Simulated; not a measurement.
Consider ZnSnSb2.

Space group I-42d. No gap opens at this level; semilocal functionals can close small gaps. Spin-orbit coupling, left out here, splits and shifts the levels of such heavy elements, by tenths of an eV up to several eV. The cell comes from a database of computed structures, not from a measurement.

```yaml
crystal:
  lattice:
    - [0.00000, -6.31236, 0.00000]
    - [6.31236, 0.00000, 0.00000]
    - [0.00000, 0.00000, 12.68615]
  atoms:
    - { symbol: Zn, position: [0.00000, 0.50000, 0.25000] }
    - { symbol: Zn, position: [0.50000, 0.00000, 0.75000] }
    - { symbol: Zn, position: [0.00000, 0.00000, 0.00000] }
    - { symbol: Zn, position: [0.50000, 0.50000, 0.50000] }
    - { symbol: Sn, position: [0.50000, 0.00000, 0.25000] }
    - { symbol: Sn, position: [0.00000, 0.50000, 0.75000] }
    - { symbol: Sn, position: [0.50000, 0.50000, 0.00000] }
    - { symbol: Sn, position: [0.00000, 0.00000, 0.50000] }
    - { symbol: Sb, position: [0.22418, 0.25000, 0.12500] }
    - { symbol: Sb, position: [0.72418, 0.75000, 0.62500] }
    - { symbol: Sb, position: [0.75000, 0.27582, 0.37500] }
    - { symbol: Sb, position: [0.25000, 0.77582, 0.87500] }
    - { symbol: Sb, position: [0.25000, 0.72418, 0.37500] }
    - { symbol: Sb, position: [0.75000, 0.22418, 0.87500] }
    - { symbol: Sb, position: [0.77582, 0.75000, 0.12500] }
    - { symbol: Sb, position: [0.27582, 0.25000, 0.62500] }
```

Method: DFT PBE, scalar-relativistic, plane waves, PAW.

> Which states lie at the band edges, or at the Fermi level if it is a metal?

The calculation finds no gap at the Fermi level.
The states at the Fermi level: Sb 5p (75 %) by Löwdin projection on a minimal orbital set; in space Sb about 70 %, Sn about 15 % and Zn about 15 %.

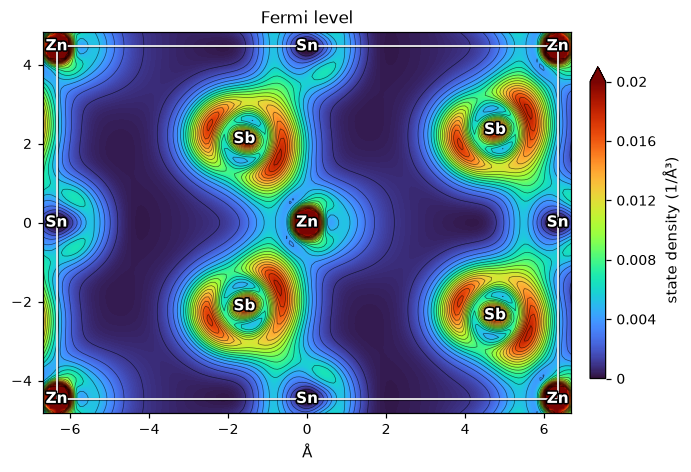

Computed densities of these states (window −0.25 to +0.25 eV about the Fermi level) on the (110) plane of the conventional cell.

In a PAW calculation such maps are meaningful between the atoms, not at the nuclei.

Run time: 74 s on 2 threads of Arm Neoverse N1, with other jobs on the host, peak memory 0.78 GiB.
